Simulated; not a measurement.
Run report: GaP, single-point calculation

- system: GaP (2 atoms in the cell)
- method: DFT, LDA, plane waves, PAW, no spin polarisation

The structure derives from an entry of the Crystallography Open Database.

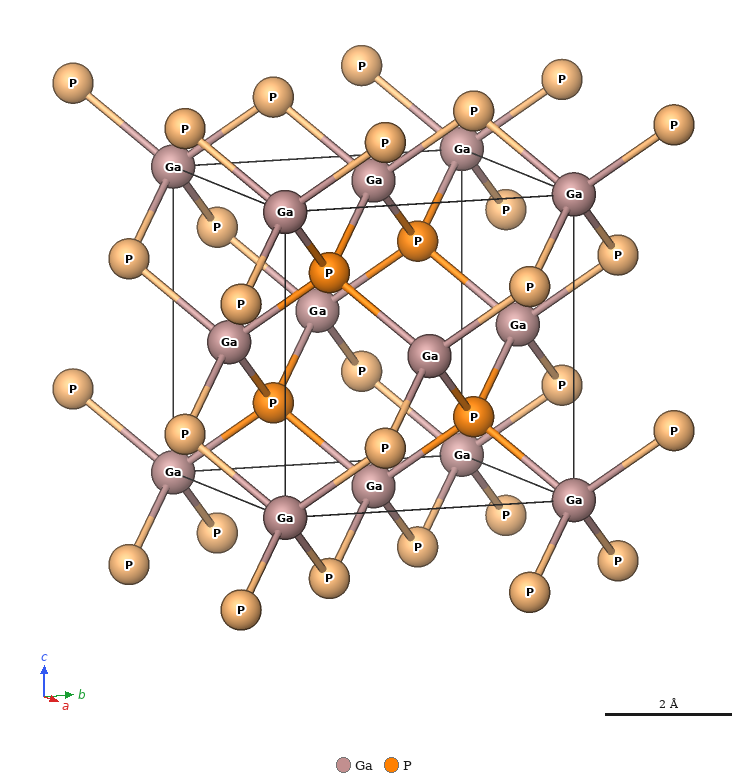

**Figure 1.** The structure (ball-and-stick view of the cell 4 times as large as that of the calculation, set on its symmetry axes, seen slightly off an axis; neighbours outside the cell are drawn fainter). Near neighbours in the crystal (not all of them lie inside the picture): Ga has 4 P at 2.14 Å; P has 4 Ga at 2.14 Å.

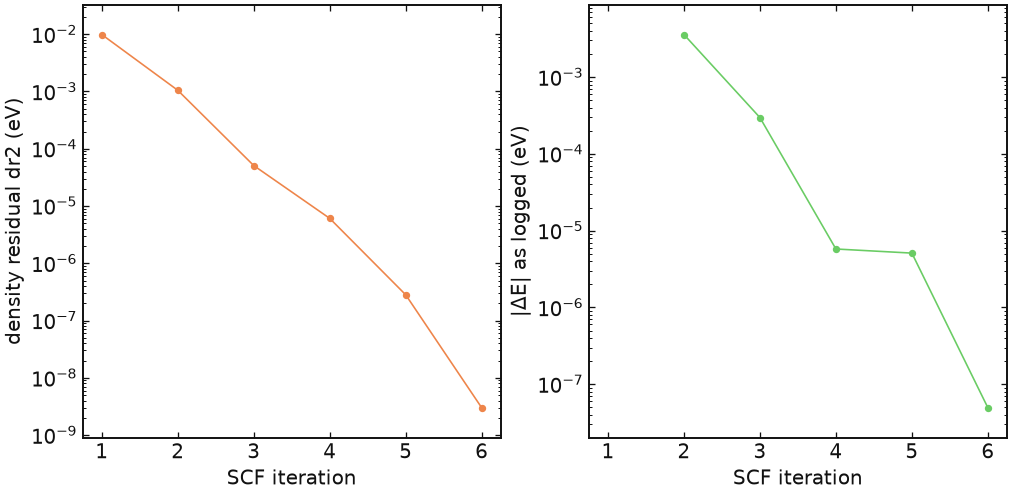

**Figure 2.** Convergence of the self-consistent field: density residual dr2 and size of the energy change against the SCF iteration. The residual falls at every step.

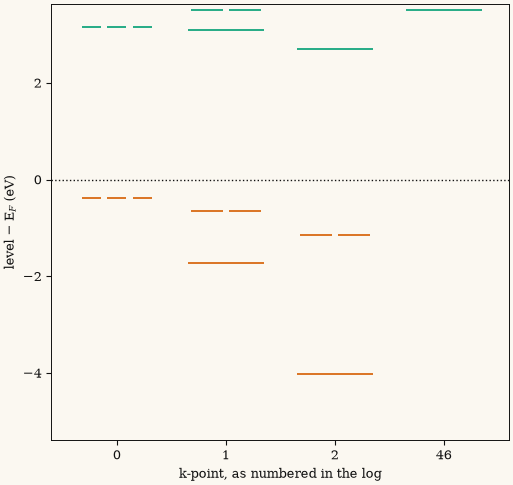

**Figure 3.** Kohn–Sham levels near the Fermi level (dotted) at the few k-points that the log prints; levels within 0.02 eV of each other stand side by side. Among these points the highest filled and lowest empty levels are 3.08 eV apart; the gap on the full mesh, 0.78 eV, has an edge at a point that isn't printed.

These pictures come from the run below.

### Input
```yaml
crystal:
  lattice:
    - [0.0, 2.4757240818, 2.4757240818]
    - [2.4757240818, 0.0, 2.4757240818]
    - [2.4757240818, 2.4757240818, 0.0]
  atoms:
    - { symbol: Ga, position: [0.0, 0.0, 0.0] }
    - { symbol: P, position: [0.75, 0.75, 0.75] }
basis:
  ecutwfc: 420
kpoints:
  mp_grid: { grid: [10, 10, 10] }
hamiltonian:
  xc: lda
scf:
  occupations: { method: gaussian, width: 0.001 }
output:
  forces: true
  eigenvalues: true
  stress: true
```

Launched with:
```bash
dft run input.yaml --threads 1 --pin off --max-ram 3072MiB --backend cpu --events-out ev --progress --plain --runs-dir out
```

### Log
```
Engine: dft, x86_64-unknown-linux-gnu
Pseudopotentials: kind: paw
Pseudopotential: Ga, paw, valence charge 13, recommended cutoff 420 eV (normal), Ga.paw
Pseudopotential: P, paw, valence charge 5, recommended cutoff 420 eV (normal), P.paw
Functional definition: SPW92
  exchange = slater_x
  correlation = pw_c
Crystal: 2 atoms, lattice volume = 30.348 Å³
Basis set: ecut = 420 eV, 609 PW (Γ)
Bands: 13, of which v1, the nominal top of the filled ones, is band 9 counted from 1 (8 counted from 0)
Symmetry: 24 space group operations
Space group: F-43m (ITA 216), of the structure as read, at distance tolerance 3.1e-5 Å
k-points: 47 of 1000 (time reversal used)
Non-local potential: Ga, projectors of the file, l = 0: 2, l = 1: 2, l = 2: 3, l = 3: 1
Non-local potential: P, projectors of the file, l = 0: 2, l = 1: 2, l = 2: 2
PAW form: soft (Blöchl's): semilocal exchange-correlation on the pseudo side does not see the compensation charge
PAW frozen core: Ga, regenerated for the run's functional, and the local potential with it (the file was generated under x = pbe(κ = 0.804, μ = 0.2195149727645171), c = pbe(β = 0.06672455060314922))
PAW frozen core: P, regenerated for the run's functional, and the local potential with it (the file was generated under x = pbe(κ = 0.804, μ = 0.2195149727645171), c = pbe(β = 0.06672455060314922))
PAW one-centre angular grid: Ga, 590 points (default); XC on 64 Gauss nodes
PAW one-centre angular grid: P, 110 points (default); XC on 64 Gauss nodes
Initial density: superposition of atomic densities (neutral atoms: chi_scale 0, normalization atom), corrected by the library's trained network
Initial wavefunctions: pseudopotential atomic-orbital guess
Functional: x = slater, c = lda
SCF iter   1: F=—  HF=-4432.892080 eV  |F-HF|=—  |Δ(HF+E_count)|=         —  Δρ=7.48e-3  dr2=9.87e-3  ethr=1.77e-3  ⟨swp⟩=6.8  Hψ=4224  notcnv=0
preconditioner: auto → none  [insulator: Δε(μ)=0.742 eV  Ē_g=16.936 eV  σ=0.001 eV  W_gap=1.00  n_scr=8 (ndim 8)  ℏωp=28.6 eV  f_vac=0.000  D(μ)=0.00/eV (n_scr^D=0)  ε∞_Penn≈3.9]
SCF iter   2: F=—  HF=-4432.888495 eV  |F-HF|=—  |Δ(HF+E_count)|=   3.58e-3  Δρ=2.81e-3  dr2=1.05e-3  ethr=5.48e-5  ⟨swp⟩=3.1  Hψ=1563  notcnv=0
SCF iter   3: F=—  HF=-4432.888198 eV  |F-HF|=—  |Δ(HF+E_count)|=   2.97e-4  Δρ=6.83e-4  dr2=5.09e-5  ethr=5.83e-6  ⟨swp⟩=3.0  Hψ=957  notcnv=0
SCF iter   4: F=—  HF=-4432.888193 eV  |F-HF|=—  |Δ(HF+E_count)|=   5.77e-6  Δρ=1.64e-4  dr2=6.09e-6  ethr=2.83e-7  ⟨swp⟩=2.7  Hψ=1277  notcnv=0
SCF iter   5: F=—  HF=-4432.888187 eV  |F-HF|=—  |Δ(HF+E_count)|=   5.10e-6  Δρ=3.71e-5  dr2=2.82e-7  ethr=3.38e-8  ⟨swp⟩=2.2  Hψ=1235  notcnv=0
SCF iter   6: F=-4432.888187 eV  HF=-4432.888187 eV  |F-HF|=5.72e-10  |Δ(HF+E_count)|=   4.95e-8  Δρ=5.26e-6  dr2=3.01e-9  ethr=5.56e-10  ⟨swp⟩=6.0  Hψ=2884  notcnv=0
SCF 1 converged in 6 iterations: F = -4432.888187 eV  dr2 = 3.01e-9
  greatest PAW one-centre occupation: 0.994 electrons in one spin orbital (limit 2), on the Ga atom at site 0 (counted from 0), in its partial waves of l = 2
SCF converged after 6 iterations
Free energy (F): -4432.888187 eV
Harris-Foulkes:  -4432.888187 eV  (|F-HF|=5.72e-10)
Internal energy: -4432.888187 eV  (E = F + TS)
E sigma→0 (E₀):  -4432.888187 eV
Fermi energy:    11.490754 eV
--- Per-component energies (eV) ---
  E_band       = -5.748294
  E_kinetic    = 197.667174
  E_local      = -2005.370594  (includes V_loc(G=0)·N_el)
  E_nonlocal   = 462.363331
  E_hartree    = 941.631887
  E_xc         = -135.839419
  E_vxc        = -126.859473  (∫ρ·V_xc dr)
  E_paw        = -2450.241080  (= ΣΔE_a)
  E_vpaw       = -416.813197  (= ΣTr[D̂ρ^β])
  E_aug_tail   = -0.000115  (compensation charges beyond the density's cutoff)
  E_ewald      = -1444.945202
  E_core_change = 1.845831  (= ΣΔE_core)
  E_smearing   = -0.000000  (= −TS)
  E_closure    = -0.000000  (closes the sum)
  Σ components = -4432.888187   (vs F -4432.888187, Δ=0.00e0)
--- Forces (eV/Å), atoms counted from 1 ---
  atom   1  Ga    -0.00000000    -0.00000000     0.00000000
  atom   2  P      0.00000000    -0.00000000     0.00000000
  max |Σ_I F_I| component: 1.48e-16 eV/Å
--- Stress (GPa, compression-positive) ---
       40.001616       0.000000      -0.000000
        0.000000      40.001616       0.000000
       -0.000000       0.000000      40.001616
  P = ⅓ Tr σ = 40.0016 GPa (400.016 kbar)
--- Band table (eV; the first three rows and the last of 47) ---
  k-point 0: bands = ["-4.4702", "-4.4702", "-4.4702", "-4.2487", "-4.2487", "-3.9932", "11.1027", "11.1027", "11.1027", "14.6509", "14.6509", "14.6509", "15.1778"]
  k-point 1: bands = ["-4.5203", "-4.4628", "-4.4628", "-4.2491", "-4.2491", "-3.7823", "9.7579", "10.8470", "10.8470", "14.5900", "15.0053", "15.0053", "16.1963"]
  k-point 2: bands = ["-4.5917", "-4.4451", "-4.4451", "-4.2484", "-4.2484", "-3.2322", "7.4621", "10.3383", "10.3383", "14.1798", "15.6109", "15.6109", "18.0261"]
  k-point 46: bands = ["-4.6987", "-4.3725", "-4.3431", "-4.2921", "-4.2250", "0.7740", "2.9415", "5.9898", "6.0466", "15.0015", "15.5818", "18.4417", "18.5764"]
```

### Key numbers

| quantity | value |
| --- | --- |
| outcome | converged |
| space group (tolerance 0.01 Å) | F-43m (216) |
| electrons treated | 18 |
| free energy | −4432.8882 eV |
| Fermi energy | 11.491 eV |
| gap on the k-point mesh | 0.78 eV |
| pressure | 40.00 GPa |
| largest force (length of the vector) | under 0.001 eV/Å |
| hardware | 1 thread of Intel Xeon @ 2.50GHz (Skylake/Cascade Lake), 32 GiB of memory available, shared host |
| wall time | 2.1 s |
| peak memory | 0.36 GiB |

### Notes

Settings noted for this run: scf.occupations.method set to gaussian (from fixed); scf.occupations.width set to 0.001. The cell is under a pressure of 40 GPa at this level, so it is not at its volume of zero pressure.
